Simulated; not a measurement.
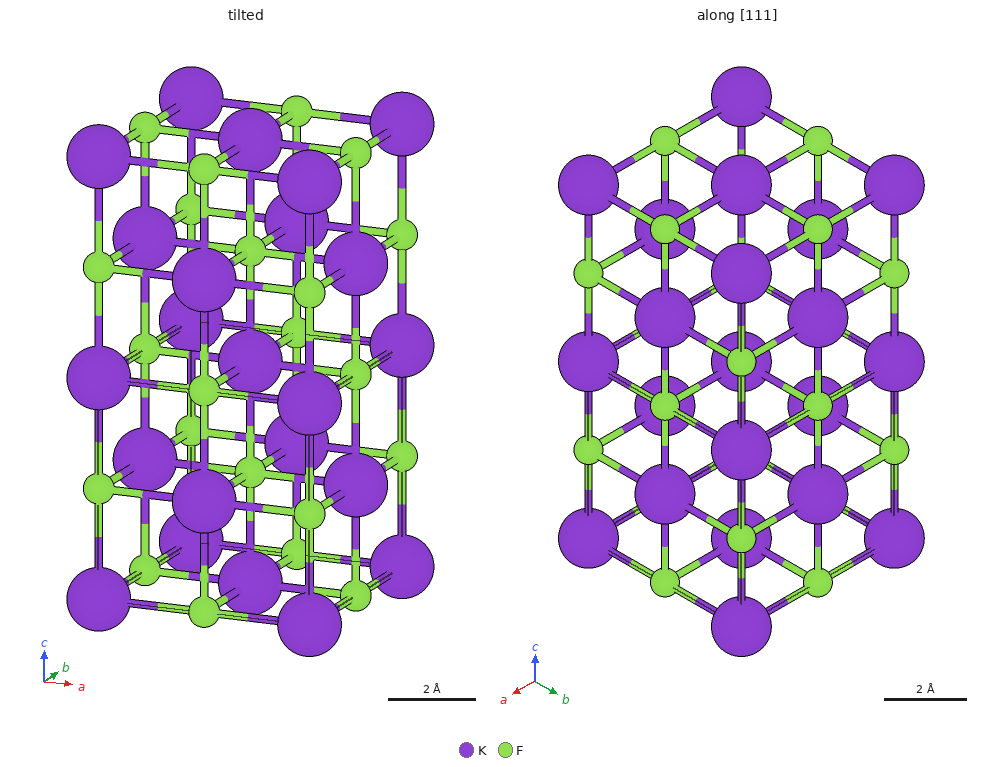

View slightly off an axis and along [111], drawn as a ball-and-stick model. The drawing covers 1×1×2 cells, and the solid lines enclose one conventional unit cell. Cell: a = 5.318 Å, b = 5.318 Å, c = 5.318 Å, α = 90.00°, β = 90.00°, γ = 90.00°.

Describe the crystal.

- The formula is KF.
- The lattice is face-centred cubic and the space group Fm-3m (No. 225).
- In terms of structure types, this is rock salt (NaCl type).
- One cell contains 4 K, 4 F, 8 atoms in all.
- K sits among six F in an octahedral arrangement at about 2.7 Å. Each F is bonded to six K in an octahedral arrangement at about 2.7 Å.
- The bonds build a three-dimensional framework.

The starting point was a structure as deposited in the Crystallography Open Database. Earlier steps of the study may have refined or changed the cell and positions. It went into a calculation with the program.

Time and hardware: the run behind this (2 atoms in its input) took 6.1 min (wall time) on one NVIDIA H100 GPU, with 2 threads of AMD EPYC 7R13 (Zen 3). The host was shared, so the time is rough. The program was a development build.
